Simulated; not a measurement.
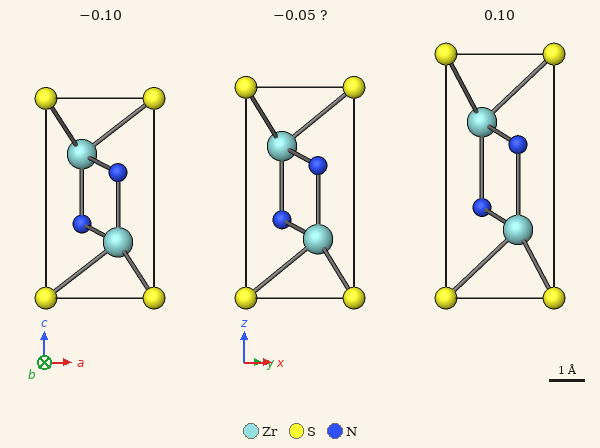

Energy scan for solid Zr2SN2 (P-3m1), in which the cell is strained along z alone, with the atoms kept at their fractional coordinates. x, y and z are the Cartesian axes of the input. The picture is a ball-and-stick view of the cell of the calculation, seen along the b axis.

These are results of DFT PBE, scalar-relativistic, plane waves, PAW, not measurements. Set-up: plane-wave cutoff 420 eV; k-point mesh 9 × 9 × 4; occupations gaussian; smearing width 0.05 eV; no spin polarisation. Energies (free energies at the smearing named) are counted from the cell as listed in its source, which wasn't relaxed.

```csv
strain,ΔE (meV/atom)
−0.100,144.1
−0.075,76.0
−0.050,?
−0.025,7.5
0.000,0.0
0.025,6.4
0.050,24.5
0.075,52.3
0.100,88.1
```

One row is withheld. What is its energy?

Answer. A straight line between the two neighbours gives 41.8 meV/atom. A cubic through the four nearest rows (−0.100, −0.075, −0.025, 0.000) gives, with Lagrange weights, (−0.1667)(144.1) + (0.6667)(76.0) + (0.6667)(7.5) + (−0.1667)(0.0) = 31.6 meV/atom. The calculation gives 31.8 meV/atom, so the cubic is 0.2 meV/atom too low and the straight line 10.0 meV/atom too high, as the curve bends upwards here.

The whole profile:

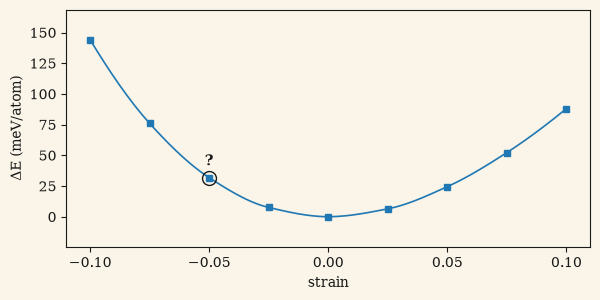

Run times: 9 of the runs behind this (PBE single point; inputs of 5 atoms) needed 4.5 to 5.9 s of wall time each (median 5.2 s), on one thread (processor not recorded). The program was a development build.
